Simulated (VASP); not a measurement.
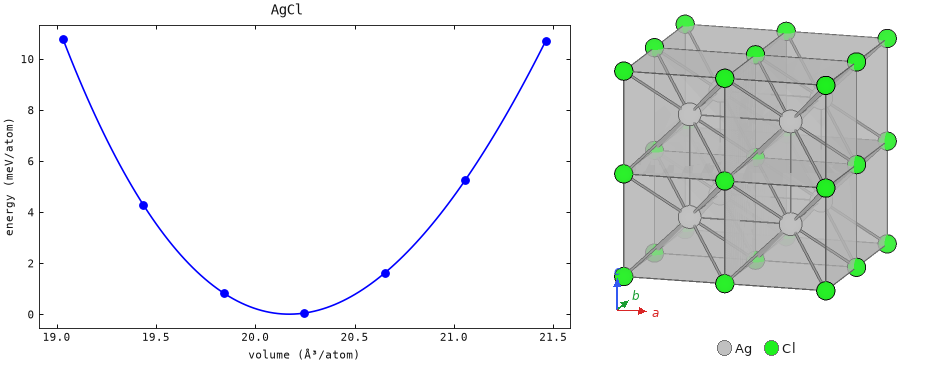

The figure shows the energy against volume for AgCl, space group Pm-3m (No. 221). The conventional cell is drawn beside the plot.

Starting cell:
```cif
data_structure
_symmetry_space_group_name_H-M 'P 1'
_symmetry_Int_Tables_number 1
_cell_length_a 3.4340
_cell_length_b 3.4340
_cell_length_c 3.4340
_cell_angle_alpha 90.000
_cell_angle_beta 90.000
_cell_angle_gamma 90.000
_cell_volume 40.49
loop_
_atom_site_label
_atom_site_type_symbol
_atom_site_fract_x
_atom_site_fract_y
_atom_site_fract_z
_atom_site_occupancy
Ag1 Ag 0.00000 0.00000 0.00000 1
Cl1 Cl 0.50000 0.50000 0.50000 1
```

How it was computed, with VASP 6.6.1: plane-wave DFT, no spin polarisation; energies at scaled volumes of the given cell, shape and fractions fixed, counted from the fit's minimum, third-order Birch-Murnaghan fit. Level: PBE.

| setting | value |
| --- | --- |
| k mesh | 8×8×8 |
| occupations | Fermi–Dirac |
| smearing width | 0.05 eV |
| potentials | VASP PAW PBE potentials, recommended |
| wave cutoff | 520 eV |

This calculation gives: equilibrium volume 20.17 Å³/atom and bulk modulus 47.4 GPa.

Now Ag is replaced by K on all its sites, which gives KCl in the same structure. The second calculation uses k mesh 7×7×7. Predict the effect.

The equilibrium volume rises from 20.17 to 28.31 Å³/atom (+40 %) and the bulk modulus falls from 47.4 to 18.6 GPa (−61 %).

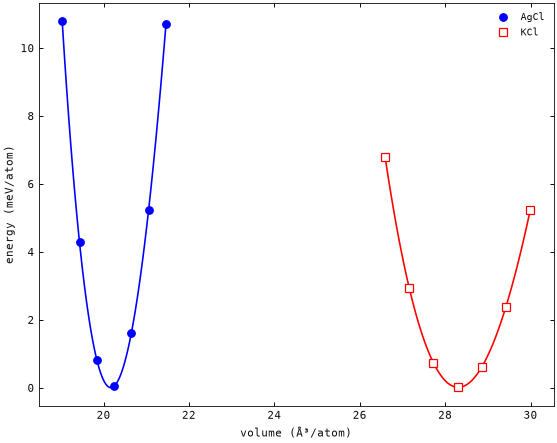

The two results together.

V0 and the bulk modulus come from third-order Birch–Murnaghan fits.

Wall-clock times with 2 atoms in the input: PBE single point (2 runs), 13 to 17 s each; PBE equation of state (14 runs), 10 s to 2.2 min each. They ran on one MPI rank of Intel Xeon Platinum 8488C (Sapphire Rapids) or Intel Xeon Platinum 8559C (Emerald Rapids). Launch command: `mpirun -np 1 vasp_std > vasp.out`. Each time covers all that its run computed. The hosts were shared, so the times are rough.
